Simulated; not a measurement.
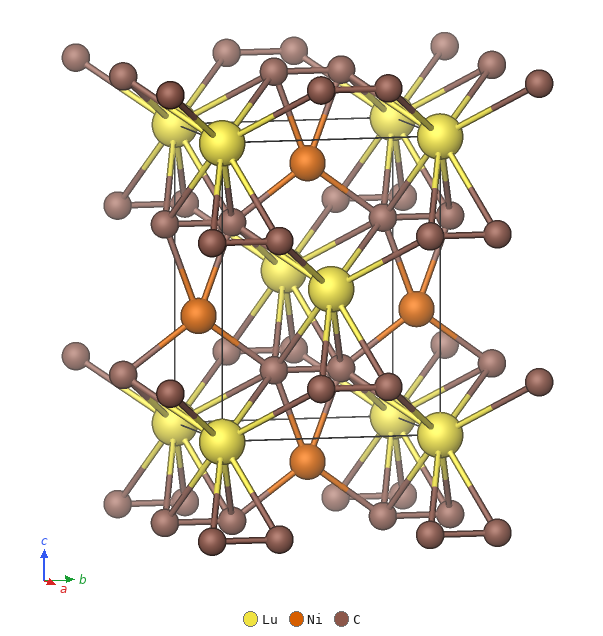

The figure gives a ball-and-stick picture of the atoms, viewed slightly off an axis. Atoms at the boundary of the conventional unit cell (the box) are drawn once for each face, edge or corner they touch. Atoms just outside the outline that bond to atoms inside are added.

The composition is LuNiC$_{2}$.

### What are the neighbours of C?

Four Lu, two Ni and one C.

### What does the coordination shell of Lu look like?

Each Lu has eight C.

### How far does the bonding extend?

The bonds build a three-dimensional framework.

The initial geometry was a structure listed in the Materials Project. Earlier steps of the study may have refined or changed the cell and positions. It was run through an electronic-structure code as a DFT input.

At this level of theory the cell isn't at rest (compressed, at 4 GPa), so its distances can differ from those at equilibrium, the more so the softer the solid.

Run time: a run of the calculation behind this (4 atoms in its input) took 41 s (wall time) on 2 threads of Intel Xeon Platinum 8259CL (Skylake/Cascade Lake), with a peak memory of 0.56 GiB. The host was shared with other jobs. The program was a development build.
